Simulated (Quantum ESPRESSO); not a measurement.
System: GaN, space group P6_3mc, 8 atoms in the cell.

```
Ga N
1.0
     3.21154    0.00000    0.00000
    -1.60577    2.78127    0.00000
     0.00000    0.00000   10.35684
Ga N
4 4
Direct
  0.00000 0.00000 0.78587
  0.66667 0.33333 0.03735
  0.33333 0.66667 0.53735
  0.00000 0.00000 0.28587
  0.00000 0.00000 0.09304
  0.66667 0.33333 0.34375
  0.00000 0.00000 0.59304
  0.33333 0.66667 0.84374
```

Method: r2SCAN, SG15 PBE 1.2, no spin polarisation, no spin-orbit coupling, 8×8×3 k mesh, 1197 eV cutoff, Fermi-Dirac smearing of 0.05 eV (Quantum ESPRESSO 7.5).

What will the band structure look like? The path is Γ–M–K–Γ–A–L–H–A|L–M|K–H.

The material is gapped. The gap along this path is 0.96 eV and direct: both edges lie at Γ. The top valence level at Γ is a single band, not degenerate (spin aside). The top valence band spans 1.4 eV and the lowest conduction band 2.9 eV. The direct gaps are 3.01 eV at M, 4.45 eV at H and 4.71 eV at K.

The potentials were made for another functional. LDA, GGA and most meta-GGA functionals understate gaps. The cell is at −7 GPa in this functional. The usual form of GaN is wurtzite.

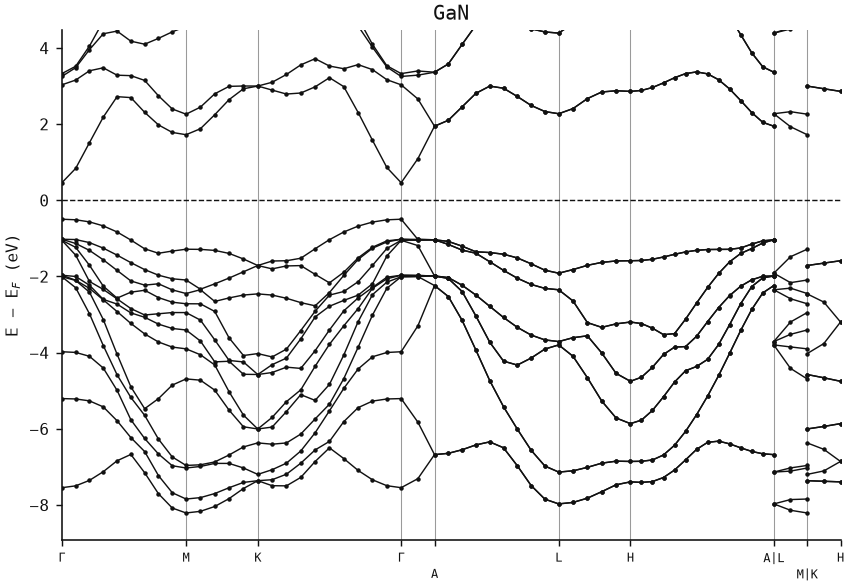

Band structure. Energies are counted from the Fermi level.

The r2SCAN band structure behind this (8 atoms in its input) took 25 min (wall time) on 2 MPI ranks of AMD EPYC 7R43 (Zen 3). The host was shared, so the time is rough.
